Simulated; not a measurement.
# Run report: SnSe, geometry relaxation (part 2 of 2)

The same run, continued: SnSe (P4/nmm, 4 atoms in the cell); DFT, r2SCAN, PAW with the program's default frozen-core files, scalar-relativistic, no spin polarisation; cutoff 500 eV, 6×6×3 k-mesh, Fermi–Dirac smearing of 0.02 eV. The structure derives from a Materials Project entry. It belongs to a series of runs on one base structure; here: cell and atoms relaxed, PAW files.

Geometry of the input (Å; fractional positions):
```
4.2853  0.0000  0.0000
0.0000  4.2853  0.0000
0.0000  0.0000  10.9907
Sn 0.5000  0.0000  0.3722
Sn 0.0000  0.5000  0.6278
Se 0.5000  0.0000  0.6160
Se 0.0000  0.5000  0.3840
```

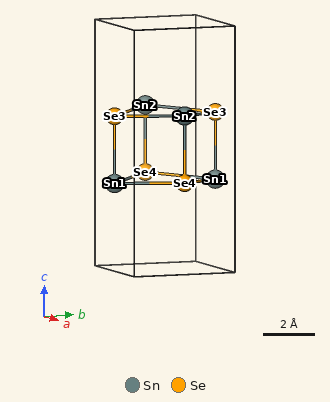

The geometry at step 2 of the log (ball-and-stick view of the cell of the calculation, with the vacuum cut short, seen slightly off an axis; atoms are numbered from 1 in the order of the input).

**Output, continued**
```
  k-point 0: bands = ["-45.5169", "-45.5168", "-45.5165", "-45.5163", "-45.5133", "-45.5133", "-45.5122", "-45.5122", "-45.5120", "-45.5120", "-19.5043", "-19.4993", "-19.4937", "-19.4871", "-19.4705", "-19.4399", "-19.4399", "-19.4395", "-19.4263", "-19.4263", "-11.5115", "-10.2581", "-4.0029", "-2.5343", "-1.1975", "-0.8271", "-0.8271", "0.5428", "0.5428", "2.0675", "4.2353", "6.5107", "6.5747", "7.0926", "7.0926", "8.1863"]
  k-point 1: bands = ["-45.5169", "-45.5168", "-45.5165", "-45.5163", "-45.5133", "-45.5133", "-45.5122", "-45.5122", "-45.5120", "-45.5120", "-19.5043", "-19.4993", "-19.4937", "-19.4871", "-19.4705", "-19.4399", "-19.4399", "-19.4395", "-19.4263", "-19.4263", "-11.5115", "-10.2581", "-4.0032", "-2.5343", "-1.1942", "-0.8271", "-0.8271", "0.5428", "0.5428", "2.0677", "4.1282", "6.5751", "7.0599", "7.0920", "7.0920", "7.9996"]
  k-point 2: bands = ["-45.5169", "-45.5168", "-45.5165", "-45.5163", "-45.5133", "-45.5132", "-45.5122", "-45.5122", "-45.5120", "-45.5120", "-19.5018", "-19.4974", "-19.4954", "-19.4898", "-19.4668", "-19.4400", "-19.4397", "-19.4387", "-19.4279", "-19.4270", "-11.3799", "-10.2520", "-4.4110", "-3.1333", "-1.1363", "-0.6100", "-0.4286", "0.6929", "1.2267", "1.9152", "4.3900", "5.7434", "6.1014", "6.7668", "6.8517", "7.4766"]
  k-point 19: bands = ["-45.5168", "-45.5168", "-45.5164", "-45.5164", "-45.5131", "-45.5131", "-45.5123", "-45.5123", "-45.5119", "-45.5119", "-19.5167", "-19.5167", "-19.4829", "-19.4829", "-19.4452", "-19.4452", "-19.4396", "-19.4396", "-19.4270", "-19.4270", "-10.2920", "-10.2920", "-3.7004", "-3.7004", "-2.5741", "-2.5741", "-0.9632", "-0.9632", "0.5670", "0.5670", "6.3392", "6.3392", "7.5440", "7.5440", "7.6393", "7.6393"]
--- Relaxed structure (2 steps of the walk, 2 accepted, 1 SCFs on fresh bases) ---
  F+E_penalty+E_count = -23035.00078370 eV   max|allowed force component| = 4.136e-3 eV/Å   (the final SCF, on the basis selected at the relaxed cell)
  cell:  # Å, volume = 201.8902 Å³
    - [4.286094281390173, 0.0, 0.0]
    - [0.0, 4.286094281390173, 0.0]
    - [0.0, 0.0, 10.989852915853822]
  atoms:
    - { symbol: Sn, position: [0.5, -7.406282967024122e-38, 0.3713940511306169] }
    - { symbol: Sn, position: [-2.3453229395576384e-37, 0.5, 0.6286059488693829] }
    - { symbol: Se, position: [0.5, 1.3715338827822448e-38, 0.6150878169354226] }
    - { symbol: Se, position: [2.976228525637471e-37, 0.5, 0.3849121830645774] }
```

**File rho_z.tsv**
```
# z_ang	rho[e/angstrom^3]
# format = dft-planar-average/11
# lattice	4.286094281	0.000000000	0.000000000
# lattice	0.000000000	4.286094281	0.000000000
# lattice	0.000000000	0.000000000	10.989852916
# sites	4
# site	50	2.143047141	-0.000000000	4.081565996
# site	50	-0.000000000	2.143047141	6.908286920
# site	34	2.143047141	0.000000000	6.759724638
# site	34	0.000000000	2.143047141	4.230128277
0.000000	3.476108e-5
0.135677	3.578873e-5
0.271354	4.538761e-5
0.407032	5.888646e-5
0.542709	8.504620e-5
0.678386	1.215955e-4
0.814063	1.816440e-4
0.949740	2.677065e-4
1.085418	4.017751e-4
1.221095	5.979551e-4
1.356772	8.979011e-4
1.492449	1.340107e-3
1.628126	2.006311e-3
1.763804	2.990625e-3
1.899481	4.460671e-3
2.035158	6.621610e-3
2.170835	9.807072e-3
2.306512	1.444796e-2
2.442190	2.119838e-2
2.577867	3.088161e-2
2.713544	4.469081e-2
2.849221	6.417181e-2
2.984898	9.165333e-2
3.120576	1.306221e-1
3.256253	1.873776e-1
3.391930	2.714186e-1
3.527607	4.000734e-1
3.663284	5.983064e-1
3.798962	8.861624e-1
3.934639	1.253607e0
4.070316	1.600793e0
4.205993	1.730028e0
4.341670	1.519989e0
4.477347	1.096660e0
4.613025	6.946611e-1
4.748702	4.291544e-1
4.884379	2.838588e-1
5.020056	2.091456e-1
5.155733	1.687771e-1
5.291411	1.449677e-1
5.427088	1.336580e-1
5.562765	1.336580e-1
5.698442	1.449677e-1
5.834119	1.687771e-1
5.969797	2.091456e-1
6.105474	2.838588e-1
6.241151	4.291544e-1
6.376828	6.946611e-1
6.512505	1.096660e0
6.648183	1.519989e0
6.783860	1.730028e0
6.919537	1.600793e0
7.055214	1.253607e0
7.190891	8.861624e-1
7.326569	5.983064e-1
7.462246	4.000734e-1
7.597923	2.714186e-1
7.733600	1.873776e-1
7.869277	1.306221e-1
8.004955	9.165333e-2
8.140632	6.417181e-2
8.276309	4.469081e-2
8.411986	3.088161e-2
8.547663	2.119838e-2
8.683341	1.444796e-2
8.819018	9.807072e-3
8.954695	6.621610e-3
9.090372	4.460671e-3
9.226049	2.990625e-3
9.361727	2.006311e-3
9.497404	1.340107e-3
9.633081	8.979011e-4
9.768758	5.979551e-4
9.904435	4.017751e-4
10.040113	2.677065e-4
10.175790	1.816440e-4
10.311467	1.215955e-4
10.447144	8.504620e-5
10.582821	5.888646e-5
10.718499	4.538761e-5
10.854176	3.578873e-5
```

**File v_z.tsv**
```
# z_ang	v_es[eV]	v_tot_of_output_density[eV]	v_es_of_output_density[eV]
# format = dft-planar-average/11
# xc	r2scan
# density_cutoff_ev	2000
# datasets	Sn=:simpson_from_first_knot:soft:shift=0	Se=:simpson_from_first_knot:soft:shift=0
# lattice	4.286094281	0.000000000	0.000000000
# lattice	0.000000000	4.286094281	0.000000000
# lattice	0.000000000	0.000000000	10.989852916
# sites	4
# site	50	2.143047141	-0.000000000	4.081565996
# site	50	-0.000000000	2.143047141	6.908286920
# site	34	2.143047141	0.000000000	6.759724638
# site	34	0.000000000	2.143047141	4.230128277
0.000000	7.041819e0	5.820847e0	7.041816e0
0.135677	7.041644e0	6.132183e0	7.041641e0
0.271354	7.041581e0	6.638020e0	7.041579e0
0.407032	7.041132e0	6.430478e0	7.041130e0
0.542709	7.040718e0	6.357976e0	7.040715e0
0.678386	7.039783e0	6.256008e0	7.039781e0
0.814063	7.038671e0	6.183381e0	7.038668e0
0.949740	7.036712e0	6.100349e0	7.036710e0
1.085418	7.034082e0	6.068858e0	7.034080e0
1.221095	7.029865e0	5.954323e0	7.029863e0
1.356772	7.023857e0	5.792181e0	7.023855e0
1.492449	7.014592e0	5.555065e0	7.014590e0
1.628126	7.001024e0	5.275268e0	7.001023e0
1.763804	6.980469e0	4.930181e0	6.980468e0
1.899481	6.950025e0	4.555039e0	6.950023e0
2.035158	6.904342e0	4.134352e0	6.904341e0
2.170835	6.836482e0	3.654078e0	6.836481e0
2.306512	6.735434e0	3.067714e0	6.735433e0
2.442190	6.585719e0	2.354273e0	6.585718e0
2.577867	6.364672e0	1.486320e0	6.364671e0
2.713544	6.039199e0	4.539043e-1	6.039198e0
2.849221	5.564036e0	-8.067210e-1	5.564035e0
2.984898	4.848687e0	-2.373068e0	4.848686e0
3.120576	3.762938e0	-4.366238e0	3.762938e0
3.256253	2.316552e0	-6.729193e0	2.316551e0
3.391930	7.358058e-1	-9.345571e0	7.358057e-1
3.527607	-5.039526e-1	-1.165962e1	-5.039522e-1
3.663284	-1.069113e0	-1.334924e1	-1.069113e0
3.798962	-1.073776e0	-1.434470e1	-1.073775e0
3.934639	-8.918465e-1	-1.488678e1	-8.918447e-1
4.070316	-8.557669e-1	-1.518650e1	-8.557647e-1
4.205993	-1.112623e0	-1.535836e1	-1.112621e0
4.341670	-1.588129e0	-1.533283e1	-1.588126e0
4.477347	-2.029643e0	-1.494078e1	-2.029640e0
4.613025	-2.114596e0	-1.396803e1	-2.114592e0
4.748702	-1.579476e0	-1.241835e1	-1.579473e0
4.884379	-3.242374e-1	-1.020792e1	-3.242339e-1
5.020056	1.427251e0	-7.782207e0	1.427255e0
5.155733	3.091388e0	-5.555691e0	3.091391e0
5.291411	4.147509e0	-4.077111e0	4.147513e0
5.427088	4.605373e0	-3.451784e0	4.605376e0
5.562765	4.605373e0	-3.451784e0	4.605376e0
5.698442	4.147509e0	-4.077111e0	4.147513e0
5.834119	3.091388e0	-5.555691e0	3.091391e0
5.969797	1.427251e0	-7.782207e0	1.427255e0
6.105474	-3.242374e-1	-1.020792e1	-3.242339e-1
6.241151	-1.579476e0	-1.241835e1	-1.579473e0
6.376828	-2.114596e0	-1.396803e1	-2.114592e0
6.512505	-2.029643e0	-1.494078e1	-2.029640e0
6.648183	-1.588129e0	-1.533283e1	-1.588126e0
6.783860	-1.112623e0	-1.535836e1	-1.112621e0
6.919537	-8.557669e-1	-1.518650e1	-8.557647e-1
7.055214	-8.918465e-1	-1.488678e1	-8.918447e-1
7.190891	-1.073776e0	-1.434470e1	-1.073775e0
7.326569	-1.069113e0	-1.334924e1	-1.069113e0
7.462246	-5.039526e-1	-1.165962e1	-5.039522e-1
7.597923	7.358058e-1	-9.345571e0	7.358057e-1
7.733600	2.316552e0	-6.729193e0	2.316551e0
7.869277	3.762938e0	-4.366238e0	3.762938e0
8.004955	4.848687e0	-2.373068e0	4.848686e0
8.140632	5.564036e0	-8.067210e-1	5.564035e0
8.276309	6.039199e0	4.539043e-1	6.039198e0
8.411986	6.364672e0	1.486320e0	6.364671e0
8.547663	6.585719e0	2.354273e0	6.585718e0
8.683341	6.735434e0	3.067714e0	6.735433e0
8.819018	6.836482e0	3.654078e0	6.836481e0
8.954695	6.904342e0	4.134352e0	6.904341e0
9.090372	6.950025e0	4.555039e0	6.950023e0
9.226049	6.980469e0	4.930181e0	6.980468e0
9.361727	7.001024e0	5.275268e0	7.001023e0
9.497404	7.014592e0	5.555065e0	7.014590e0
9.633081	7.023857e0	5.792181e0	7.023855e0
9.768758	7.029865e0	5.954323e0	7.029863e0
9.904435	7.034082e0	6.068858e0	7.034080e0
10.040113	7.036712e0	6.100349e0	7.036710e0
10.175790	7.038671e0	6.183381e0	7.038668e0
10.311467	7.039783e0	6.256008e0	7.039781e0
10.447144	7.040718e0	6.357976e0	7.040715e0
10.582821	7.041132e0	6.430478e0	7.041130e0
10.718499	7.041581e0	6.638020e0	7.041579e0
10.854176	7.041644e0	6.132183e0	7.041641e0
```

**Trajectory as extended XYZ (Å, eV, eV/Å), 3 frames, from step=1 to step=3**
```
4
Lattice="4.2853 0.0000 0.0000 0.0000 4.2853 0.0000 0.0000 0.0000 10.9907" Properties=species:S:1:pos:R:3:forces:R:3 step=1 energy=-23035.00065 pressure_GPa=0.00
Sn    2.1427    0.0000    4.0911    0.0000   0.0000  -0.0033
Sn    0.0000    2.1427    6.8996    0.0000   0.0000   0.0033
Se    2.1427    0.0000    6.7707    0.0000   0.0000  -0.0138
Se    0.0000    2.1427    4.2200    0.0000   0.0000   0.0138
4
Lattice="4.2861 0.0000 0.0000 0.0000 4.2861 0.0000 0.0000 0.0000 10.9899" Properties=species:S:1:pos:R:3:forces:R:3 step=2 energy=-23035.00078 pressure_GPa=-0.02
Sn    2.1430    0.0000    4.0816    0.0000   0.0000   0.0042
Sn    0.0000    2.1430    6.9083    0.0000   0.0000  -0.0042
Se    2.1430    0.0000    6.7597    0.0000   0.0000   0.0007
Se    0.0000    2.1430    4.2301    0.0000   0.0000  -0.0007
4
Lattice="4.2861 0.0000 0.0000 0.0000 4.2861 0.0000 0.0000 0.0000 10.9899" Properties=species:S:1:pos:R:3:forces:R:3 step=3 energy=-23035.00078 pressure_GPa=-0.02
Sn    2.1430    0.0000    4.0816    0.0000   0.0000   0.0041
Sn    0.0000    2.1430    6.9083    0.0000   0.0000  -0.0041
Se    2.1430    0.0000    6.7597    0.0000   0.0000   0.0007
Se    0.0000    2.1430    4.2301    0.0000   0.0000  -0.0007
```

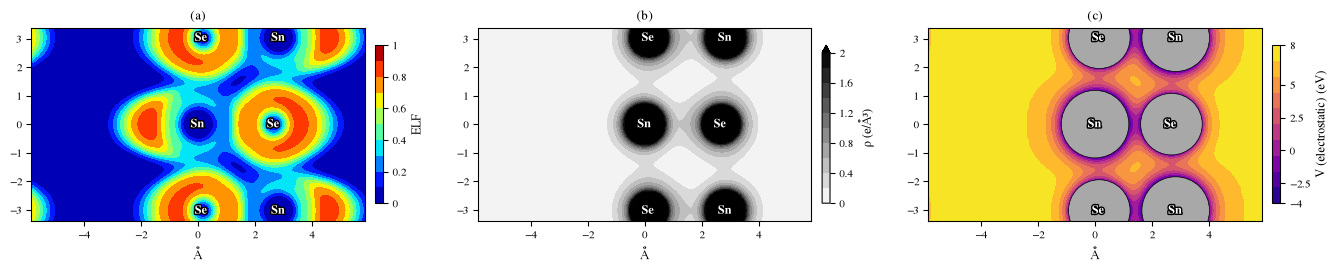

(a) ELF; (b) valence pseudo-density; (c) electrostatic potential (local pseudopotential plus Hartree) felt by an electron on the (110) plane of the conventional cell. Grey discs, where drawn, cover atomic cores. Sn–Se (2.68 Å): the density is about 0.42 e/Å³ at the midpoint; the ELF is about 0.60 at the midpoint. Sn–Se (3.03 Å): ρ at the midpoint is about 0.22 e/Å³; the ELF peaks at about 0.80 in the valence shell of Se, 0.9 Å from its nucleus, and drops to about 0.30 between the two atoms. The density dies away to nearly zero in the voids. Outside the cores the potential energy rises away from the atoms and is highest about 2.3 Å from the nearest atoms; outside the discs it spans about 10 eV, and its zero is arbitrary. The plotted fields are those of the smooth pseudo-waves, so they aren't physical inside the PAW spheres.

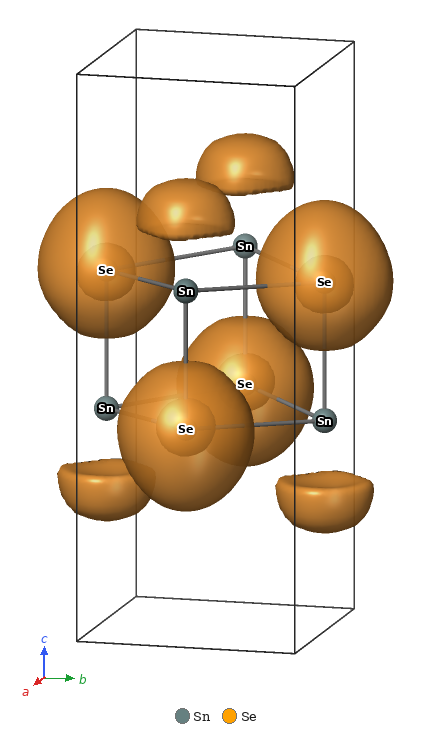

Isosurface of the ELF at 0.65 (orange), seen slightly off an axis. Only the valence region is drawn (cores and ρ < 0.01 e/Å³ removed). Sticks mark near contacts. The outline is the cell set on symmetry axes. Along the contacts the grid gives the following. Sn–Se (2.68 Å): the ELF is about 0.60 at the midpoint. Sn–Se (3.03 Å): the ELF peaks at about 0.80 in the valence shell of Se, 0.9 Å from its nucleus, and drops to about 0.30 between the two atoms.

**Results in brief**

| quantity | value |
| --- | --- |
| outcome | converged |
| space group (tolerance 0.01 Å) | P4/nmm (129) |
| electrons treated | 60 |
| free energy | −23035.0008 eV |
| Fermi energy | 3.218 eV |
| gap on the k-point mesh | 1.78 eV |
| pressure | −0.02 GPa |
| final volume | 201.89 Å³ |
| largest force (length of the vector) at the end | 0.004 eV/Å |
| final cell | a = 4.286 Å, b = 4.286 Å, c = 10.990 Å, α = 90.00°, β = 90.00°, γ = 90.00° |
| hardware | 1 thread of Intel Xeon (Granite Rapids), 64 GiB of memory available, shared host |
| wall time | 32 s |
| peak memory | 0.89 GiB |

**Remarks**

The program warns: the exchange-correlation potential is rough where the density is thin.
